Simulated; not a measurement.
# Single-point calculation of ZrN

ZrN (slab, 10 atoms in the cell), computed with DFT PBE, scalar-relativistic, plane waves, PAW, no spin polarisation.

The structure derives from an entry of the Crystallography Open Database. It belongs to a series of runs on one base structure; here: repeats removed: 2. Figures and captions count atoms from 1; the log counts them from 0 in places.

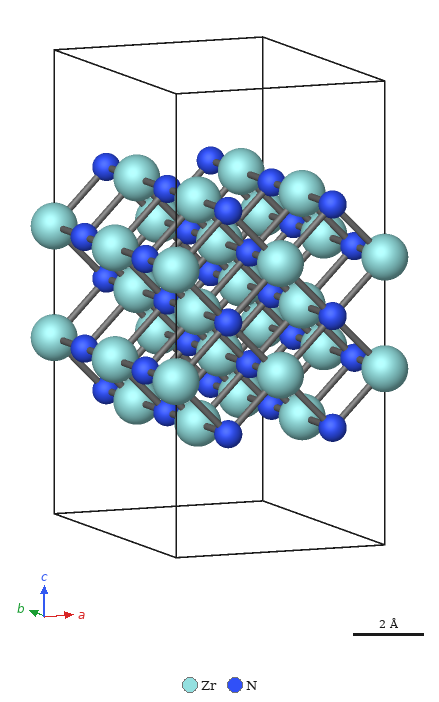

Fig. 1: The input geometry (ball-and-stick view of the 2 × 2 repeat of the cell, with the vacuum cut short, seen slightly off an axis). An atom can appear more than once, as a periodic image. Near neighbours in the periodic cell (some may lie outside the picture): Zr has 4 N at 2.30 Å; N has 4 Zr at 2.30 Å; Zr has 6 N at 2.30 Å; N has 6 Zr at 2.30 Å.

## Input
```yaml
crystal:
  lattice:
    - [3.2489094157, 0.0, 0.0]
    - [0.0, 4.5946517586, 0.0]
    - [0.0, 0.0, 21.4978188314]
  atoms:
    - { symbol: Zr, position: [0.5, 0.5, 0.3488726023] }
    - { symbol: "N", position: [0.5, 0.0, 0.3488726023] }
    - { symbol: Zr, position: [0.0, 0.0, 0.4244363012] }
    - { symbol: "N", position: [0.0, 0.5, 0.4244363012] }
    - { symbol: Zr, position: [0.5, 0.5, 0.5] }
    - { symbol: "N", position: [0.5, 0.0, 0.5] }
    - { symbol: Zr, position: [0.0, 0.0, 0.5755636988] }
    - { symbol: "N", position: [0.0, 0.5, 0.5755636988] }
    - { symbol: Zr, position: [0.5, 0.5, 0.6511273977] }
    - { symbol: "N", position: [0.5, 0.0, 0.6511273977] }
basis:
  ecutwfc: 420
kpoints:
  mp_grid: { grid: [11, 8, 1] }
hamiltonian:
  xc: pbe
scf:
  occupations: { method: gaussian, width: 0.1 }
output:
  forces: true
  stress: true
  eigenvalues: true
  write_density: true
  write_potential: true
  elf: true
  volumetric_format: npy
efield:
  axis: 3
  dipole_correction: true
  ramp_width: 0.04
```

Launch command:
```bash
dft run input.yaml --threads 1 --pin off --max-ram 2560MiB --backend cpu --events-out ev --progress --plain --runs-dir out
```

## Log
```
Engine: dft, x86_64-unknown-linux-gnu
Pseudopotentials: kind: paw
Pseudopotential: Zr, paw, valence charge 12, recommended cutoff 420 eV (normal), Zr.paw
Pseudopotential: N, paw, valence charge 5, recommended cutoff 420 eV (normal), N.paw
Functional definition: PBE
  parameter kappa = 0.804
  parameter beta = 0.06672455060314922
  exchange = pbe_x(kappa = kappa, mu = beta*pi^2/3)
  correlation = pbe_c(beta = beta)
Crystal: 10 atoms, lattice volume = 320.911 Å³
Basis set: ecut = 420 eV, 6319 PW (Γ), exchange–correlation on 48×64×288 points (8 copies of the dense FFT grid, shifted against one another)
Bands: 53, of which v1, the nominal top of the filled ones, is band 43 counted from 1 (42 counted from 0)
Symmetry: 4 space group operations
k-points: 30 of 88
Non-local potential: Zr, projectors of the file, l = 0: 3, l = 1: 2, l = 2: 2, l = 3: 2
Non-local potential: N, projectors of the file, l = 0: 2, l = 1: 2, l = 2: 1
PAW form: soft (Blöchl's): semilocal exchange-correlation on the pseudo side does not see the compensation charge
PAW one-centre angular grid: Zr, 590 points (default); XC on 64 Gauss nodes
PAW one-centre angular grid: N, 110 points (default); XC on 64 Gauss nodes
Initial density: superposition of atomic densities (neutral atoms: chi_scale 0, normalization atom), corrected by the library's trained network
Initial wavefunctions: pseudopotential atomic-orbital guess
Functional: x = pbe(κ = 0.804, μ = 0.2195149727645171), c = pbe(β = 0.06672455060314922)
SCF iter   1: F=—  HF=-22851.209661 eV  |F-HF|=—  |Δ(HF+E_count)|=         —  Δρ=5.56e-3  dr2=5.18e-1  ethr=1.77e-3  p=0.000 e·Å  D=6.14e-14 V/Å  ΔV_dip=-0.00 eV  dr2_dipole=2.79e-8  V_vac-E_F(+/−)=3.38/3.38 eV  ⟨swp⟩=7.9  Hψ=7145  notcnv=0
efield: sawtooth ramp at fractional position 0.9800 (placed from the atoms, in the widest stretch of the axis that holds none; the zero of the levels goes with the place), width 0.0400; the density the first Hamiltonian is built on has a dipole p = 0.000 e·Å; the dipole correction subtracts the counter field D = 6.14e-14 V/Å, which shifts the + side's vacuum level by -0.00 eV against the − side's; the planar-averaged density in the ramp window peaks in size at 3.8e-5 e/Å³
preconditioner: auto → LDOS  [metal: Δε(μ)=0.029 eV  Ē_g=7.813 eV  σ=0.100 eV  W_gap=0.16  n_scr=50 (ndim 8)  ℏωp=13.9 eV  f_vac=0.534  D(μ)=5.36/eV (n_scr^D=24)  β→1.0]
SCF iter   2: F=—  HF=-22851.166624 eV  |F-HF|=—  |Δ(HF+E_count)|=   4.30e-2  Δρ=2.05e-3  dr2=2.02e-2  ethr=6.09e-4  p=-0.000 e·Å  D=-4.06e-6 V/Å  ΔV_dip=0.00 eV  dr2_dipole=4.84e-8  V_vac-E_F(+/−)=3.21/3.21 eV  ⟨swp⟩=2.2  Hψ=2171  notcnv=0  defer=86
SCF iter   3: F=—  HF=-22851.170353 eV  |F-HF|=—  |Δ(HF+E_count)|=   3.73e-3  Δρ=6.83e-4  dr2=4.64e-3  ethr=2.38e-5  p=0.000 e·Å  D=6.23e-6 V/Å  ΔV_dip=-0.00 eV  dr2_dipole=3.47e-8  V_vac-E_F(+/−)=3.17/3.17 eV  ⟨swp⟩=2.0  Hψ=2251  notcnv=0  defer=86
SCF iter   4: F=—  HF=-22851.170756 eV  |F-HF|=—  |Δ(HF+E_count)|=   4.03e-4  Δρ=3.52e-4  dr2=6.55e-4  ethr=5.46e-6  p=0.000 e·Å  D=4.40e-6 V/Å  ΔV_dip=-0.00 eV  dr2_dipole=1.96e-8  V_vac-E_F(+/−)=3.13/3.13 eV  ⟨swp⟩=2.0  Hψ=2004  notcnv=0  defer=86
SCF iter   5: F=—  HF=-22851.170823 eV  |F-HF|=—  |Δ(HF+E_count)|=   6.73e-5  Δρ=1.40e-4  dr2=5.96e-5  ethr=7.71e-7  p=-0.000 e·Å  D=-6.55e-7 V/Å  ΔV_dip=0.00 eV  dr2_dipole=2.26e-10  V_vac-E_F(+/−)=3.11/3.11 eV  ⟨swp⟩=2.0  Hψ=2158  notcnv=0  defer=86
SCF iter   6: F=—  HF=-22851.170896 eV  |F-HF|=—  |Δ(HF+E_count)|=   7.31e-5  Δρ=3.95e-5  dr2=4.73e-6  ethr=7.02e-8  p=-0.000 e·Å  D=-6.32e-8 V/Å  ΔV_dip=0.00 eV  dr2_dipole=6.02e-11  V_vac-E_F(+/−)=3.10/3.10 eV  ⟨swp⟩=2.9  Hψ=2967  notcnv=0  defer=65
SCF iter   7: F=—  HF=-22851.170904 eV  |F-HF|=—  |Δ(HF+E_count)|=   7.86e-6  Δρ=1.30e-5  dr2=5.09e-7  ethr=5.56e-9  p=-0.000 e·Å  D=-2.45e-7 V/Å  ΔV_dip=0.00 eV  dr2_dipole=6.55e-11  V_vac-E_F(+/−)=3.10/3.10 eV  ⟨swp⟩=2.4  Hψ=2450  notcnv=0  defer=65
SCF iter   8: F=-22851.170905 eV  HF=-22851.170905 eV  |F-HF|=1.31e-10  |Δ(HF+E_count)|=   1.27e-6  Δρ=5.53e-6  dr2=8.45e-8  ethr=1.18e-10  p=-0.000 e·Å  D=-7.86e-8 V/Å  ΔV_dip=0.00 eV  dr2_dipole=6.18e-12  V_vac-E_F(+/−)=3.10/3.10 eV  ⟨swp⟩=22.9  Hψ=14618  notcnv=0
SCF 1 converged in 8 iterations: F = -22851.170905 eV  dr2 = 8.45e-8
  greatest PAW one-centre occupation: 0.996 electrons in one spin orbital (limit 2), on the Zr atom at site 0 (counted from 0), in its partial waves of l = 0
WARN: The output density's exchange-correlation potential varies sharply where the density is thin. Do not read a vacuum level from v_tot or v_xc, or from such a field of the output density. On a cell that repeats whose density bears no net charge and no dipole along the vacuum's axis use v_es (v_loc + v_h of the components); under efield.dipole_correction with no amplitude use v_es + v_field, which holds any external_charges[].barrier, or the levels of the report's work_function block, which leave it out; under a non-zero efield.amplitude the vacuum is tilted and has no level; on a cell that repeats and bears such a dipole with no correction it is tilted too, and efield.dipole_correction with no amplitude gives each side of its ramp a level where efield: is served; in a cell that repeats whose density bears a net charge (total_charge, or a fill off its count) it is curved and has none; of a slab under crystal.periodic whose density bears no net charge use v_es, which has a level on each side, short of where the two are joined; of another it falls or rises all the way out and has none; of a slab beside external_charges read slab_vacuum_level instead, which it has where they leave it neutral. The grid or the basis barely resolves most such structure, and the values can differ between equally converged runs; as a rule a tighter scf.convergence.dr2_threshold does not remove it. Where the density itself ripples (under the LDA too) a higher basis.ecutwfc lessens it. The files hold the spikes' plane waves up to the density's cutoff. Files: v_tot_of_output_density and the like, and their columns of v_z.tsv (output.write_potential); v_xc_of_output_density and the like, and their columns of v_comp_z.tsv (output.write_potential_components). Measured: with its Gaussian average of σ = 0.25 Å subtracted twice, the exchange-correlation potential is over 0.1 eV at 3608 of the grid points where the equally averaged density (valence and model cores) is under 1e-3 e/Å³, and 2.55 eV at the most among them, at an averaged density of 7.9e-7 e/Å³. The input density's (outcome.potential() and, of a run that writes arrays, v_tot and v_xc) is over 0.1 eV, so measured, at 511 points of its own thin density, 0.587 eV at the most. See output.write_potential in the manual, Limitations
SCF converged after 8 iterations
Free energy (F): -22851.170905 eV
Harris-Foulkes:  -22851.170905 eV  (|F-HF|=1.31e-10)
Internal energy: -22851.141139 eV  (E = F + TS)
E sigma→0 (E₀):  -22851.156022 eV
Entropy (-TS):   -0.029767 eV (-2.977 meV/atom)
Fermi energy:    4.636432 eV
Dipole field:    D = 0.000003 V/Å  (p = 0.000005 e·Å, saw-weighted, corrected)
Work function:   Φ+ = 3.0954 eV   Φ− = 3.0955 eV
Levels:          The Fermi level and band energies are counted from a zero that moves with the ramp; work functions are not
--- Per-component energies (eV) ---
  E_band       = -1204.411801
  E_kinetic    = 2314.433775
  E_local      = -64438.782542  (includes V_loc(G=0)·N_el)
  E_nonlocal   = 617.964534
  E_hartree    = 31066.651230
  E_xc         = -1111.983294
  E_vxc        = -1340.894269  (∫ρ·V_xc dr)
  E_paw        = -15401.110416  (= ΣΔE_a)
  E_vpaw       = -490.436450  (= ΣTr[D̂ρ^β])
  E_aug_tail   = 0.000568  (compensation charges beyond the density's cutoff)
  E_efield     = 0.000000  (sawtooth field / dipole correction)
  E_vefield    = 0.000000  (∫n·V_field dr)
  E_ewald      = 24101.685007
  E_smearing   = -0.029767  (= −TS)
  E_closure    = -0.000000  (closes the sum)
  Σ components = -22851.170905   (vs F -22851.170905, Δ=0.00e0)
--- Forces (eV/Å), atoms counted from 1 ---
  atom   1  Zr     0.00000000     0.00000000     0.92938019
  atom   2  N      0.00000000     0.00000000     0.87479004
  atom   3  Zr     0.00000000    -0.00000000    -1.60531612
  atom   4  N      0.00000000    -0.00000000    -0.55605316
  atom   5  Zr     0.00000000     0.00000000     0.00000173
  atom   6  N      0.00000000    -0.00000000    -0.00000035
  atom   7  Zr     0.00000000     0.00000000     1.60531714
  atom   8  N      0.00000000     0.00000000     0.55605063
  atom   9  Zr     0.00000000    -0.00000000    -0.92937934
  atom  10  N      0.00000000    -0.00000000    -0.87479256
  max |Σ_I F_I| component: 1.79e-6 eV/Å
--- Stress (GPa, compression-positive) ---
       -1.018995      -0.000000       0.000000
       -0.000000      -7.266008      -0.000000
        0.000000      -0.000000      -2.347918
  P = ⅓ Tr σ = -3.5443 GPa (-35.443 kbar)
--- Band table (eV; the first three rows and the last of 30) ---
  k-point 0: bands = ["-44.9695", "-44.9637", "-44.8482", "-44.6587", "-44.6579", "-23.3902", "-23.3390", "-23.2606", "-23.1194", "-22.9883", "-22.9767", "-22.9434", "-22.8163", "-22.7447", "-22.6804", "-22.6804", "-22.6037", "-22.5528", "-22.4818", "-22.4665", "-11.1833", "-10.6826", "-10.4077", "-9.0367", "-8.8802", "-1.4384", "-1.0188", "-0.3068", "-0.0065", "0.0489", "0.1297", "0.1699", "0.8363", "0.8868", "0.9133", "2.1636", "2.4224", "2.5432", "2.5604", "2.8042", "3.2891", "4.4135", "4.4221", "4.6825", "4.8277", "5.0871", "5.3077", "5.3226", "5.6550", "5.9865", "6.4107", "6.7965", "6.8285"]
  k-point 1: bands = ["-44.9679", "-44.9627", "-44.8459", "-44.6625", "-44.6587", "-23.4377", "-23.3730", "-23.2151", "-23.1090", "-23.1056", "-22.9576", "-22.8208", "-22.8068", "-22.7406", "-22.7205", "-22.6799", "-22.5773", "-22.5659", "-22.4856", "-22.4764", "-11.0892", "-10.6158", "-10.3284", "-8.9590", "-8.8008", "-1.5500", "-1.1787", "-0.3537", "-0.2297", "-0.0035", "-0.0023", "0.0822", "0.5153", "0.7773", "0.9782", "1.8275", "2.0081", "2.3489", "2.4825", "2.7749", "3.1549", "4.4258", "4.4330", "4.7886", "4.9895", "5.2139", "5.2503", "5.4683", "5.8767", "6.0980", "6.4430", "6.8471", "6.9715"]
  k-point 2: bands = ["-44.9642", "-44.9604", "-44.8397", "-44.6722", "-44.6607", "-23.5233", "-23.4108", "-23.2399", "-23.1347", "-23.0994", "-22.9301", "-22.7813", "-22.7301", "-22.7296", "-22.7272", "-22.6784", "-22.6232", "-22.5315", "-22.5032", "-22.4954", "-10.8485", "-10.4501", "-10.1266", "-8.7620", "-8.5979", "-1.8451", "-1.5887", "-0.7327", "-0.4617", "-0.2896", "-0.1822", "-0.1518", "-0.1199", "0.6474", "0.9243", "1.1030", "1.1321", "2.1576", "2.3156", "2.7389", "2.9213", "4.4468", "4.4820", "4.8763", "4.9952", "5.7120", "5.7486", "5.9919", "6.4402", "6.4627", "6.5150", "6.9038", "7.0328"]
  k-point 29: bands = ["-44.9183", "-44.9165", "-44.7842", "-44.6427", "-44.6198", "-23.5599", "-23.4846", "-23.3421", "-23.2491", "-23.2234", "-23.1695", "-23.1459", "-22.9663", "-22.8372", "-22.8244", "-22.7537", "-22.7319", "-22.6371", "-22.6161", "-22.5687", "-10.2605", "-10.0347", "-9.7566", "-8.2211", "-8.1213", "-2.3876", "-2.2550", "-1.1700", "-1.0295", "-0.7979", "-0.6856", "-0.6334", "-0.4702", "-0.2937", "0.4226", "0.5095", "0.7845", "0.8754", "1.5425", "1.5831", "5.0460", "5.1960", "6.1653", "6.2220", "6.2332", "6.4469", "6.8174", "6.9329", "6.9869", "7.0301", "7.3613", "7.3629", "7.5232"]
```

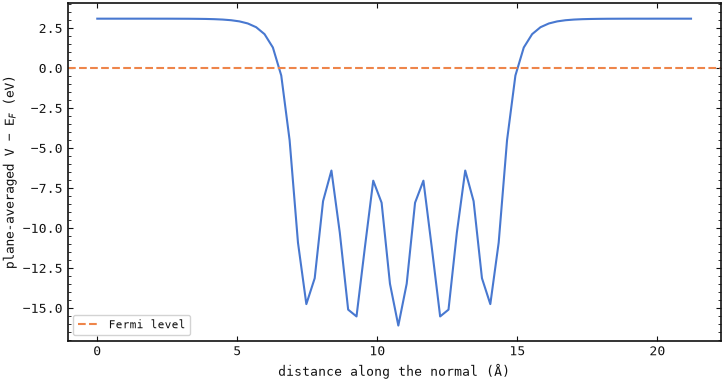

Fig. 2: Plane average of the electrostatic potential energy of an electron across the cell, from the Fermi level. The vacuum level lies 3.10 eV above the Fermi level.

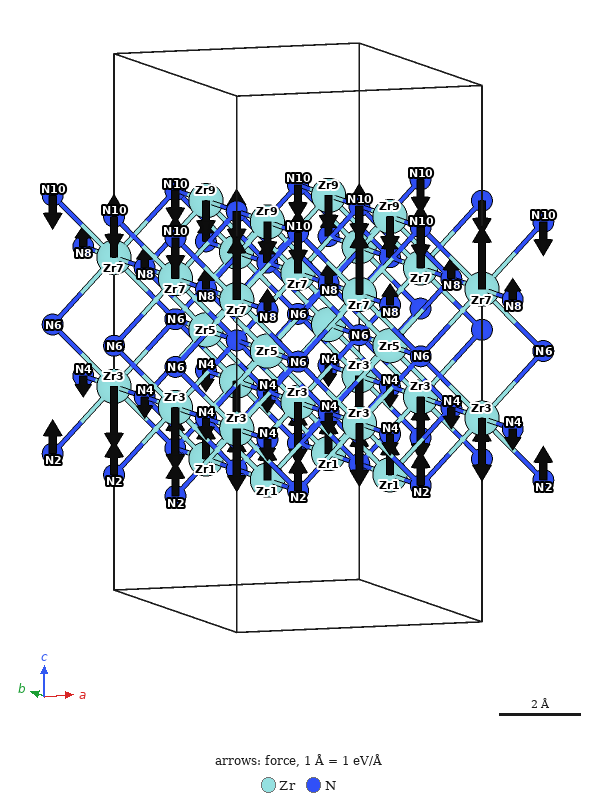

Fig. 3: Forces on the atoms as black arrows (ball-and-stick view of the 2 × 2 repeat of the cell, with the vacuum cut short, seen slightly off an axis; bonded neighbours outside the cell are drawn too; atoms are numbered from 1 in the order of the input). The largest act on Zr3, Zr7 (1.61 eV/Å); Zr1, Zr9 (0.93 eV/Å); N2, N10 (0.87 eV/Å); N4, N8 (0.56 eV/Å). The geometry is not a stationary point of this energy.

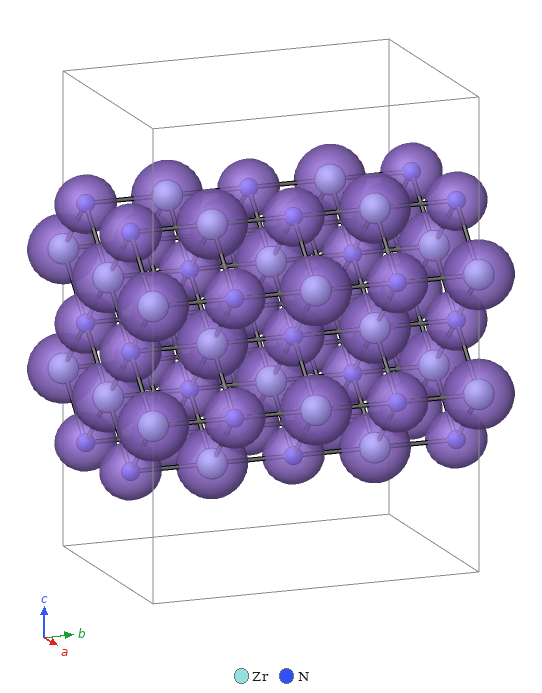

Fig. 4: Isosurface of the valence pseudo-density at 0.8 e/Å³ (purple), seen slightly off an axis. Sticks mark near contacts. At this value the density breaks into separate islands; it holds about 65 % of the electrons treated as valence (semicore included). It is pinched off along the Zr–N (2.30 Å) contacts. On the grid the lowest density along these lines, outside the cores, is 0.44 e/Å³ (Zr–N, 2.30 Å). The fields are those of the smooth PAW valence density.

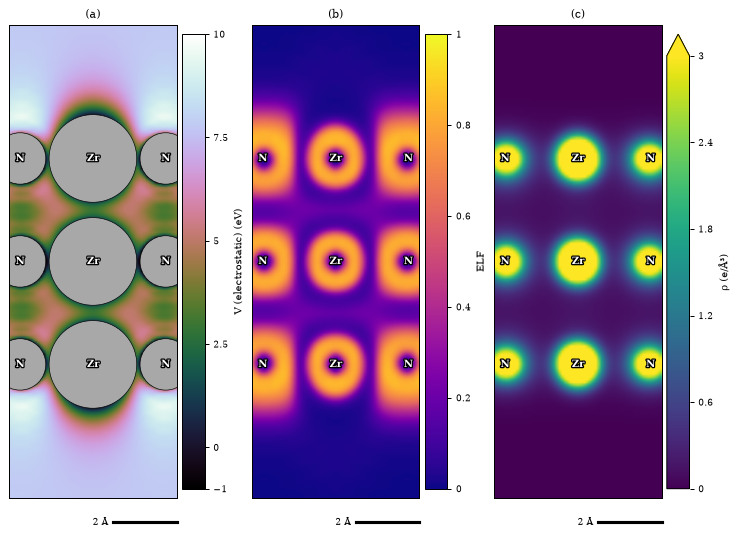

Fig. 5: (a) electrostatic potential (local pseudopotential plus Hartree) felt by an electron; (b) ELF; (c) valence electron density on the (100) plane of the calculation cell, a cut from vacuum to vacuum. Grey discs, where drawn, cover atomic cores. Zr–N (2.30 Å): ρ is about 0.47 e/Å³ halfway; the ELF peaks at about 0.85 in the valence shell of N, 0.6 Å from its nucleus, and drops to about 0.15 between the two atoms (a polar contact without a shared pair, in a metal). The density dies away to nearly zero in the vacuum. The strong features right at Zr lie inside the PAW spheres (semicore, d or f shells) and say nothing about bonding.

## Results in brief

- outcome: converged
- electrons treated: 85
- free energy: −22851.1709 eV
- work function, top face: 3.10 eV
- work function, bottom face: 3.10 eV
- Fermi energy: 4.636 eV
- gap on the k-point mesh: none (metallic)
- work function (upper face): 3.10 eV
- largest force (length of the vector): 1.605 eV/Å
- hardware: 1 thread of Oxide Virtual Turin-like (Zen 5), 32 GiB of memory available, shared host
- wall time: 23 s
- peak memory: 0.71 GiB

## Notes

The program warns: the exchange-correlation potential is rough where the density is thin. The cell holds an odd number of electrons but the run has no spin polarisation.
